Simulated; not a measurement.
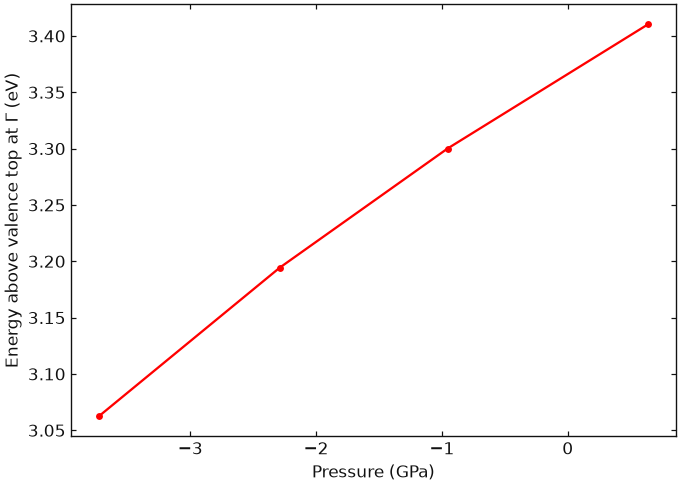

Lowest conduction level at Γ, counted from the valence-band top at F. In reduced coordinates of the cell that was run, F is (0.5, 0.5, 0).

System: CdCl2, space group R-3m, 3 atoms in the primitive cell. The cell is scaled at fixed shape and fractional positions. At 25.44 Å³/atom, a = 3.879 Å, c = 17.573 Å (hexagonal axes). Level of theory: PBEsol, all-electron LAPW, no spin polarisation, no spin-orbit coupling, 8×8×8 k mesh, Fermi-Dirac smearing of 0.02 eV.

How does this level move from −3.7 GPa to 0.6 GPa?

Γ rises by 0.35 eV.

What is the pressure coefficient?

A straight line through the points has a slope of +80 at Γ (meV per GPa).

The values:
| pressure | Γ (eV) | volume (Å³/atom) |
| --- | --- | --- |
| −3.7 GPa | 3.06 | 26.44 |
| −2.3 GPa | 3.19 | 25.44 |
| −1.0 GPa | 3.30 | 24.70 |
| 0.6 GPa | 3.41 | 23.95 |

LDA, GGA and most meta-GGA functionals understate gaps.

Timing: 4 timed runs behind this (inputs of 3 atoms) took 30 to 39 s of wall time each, on one thread of Intel Xeon Platinum 8488C (Sapphire Rapids). The hosts were shared, so the times are rough. The program was a development build.
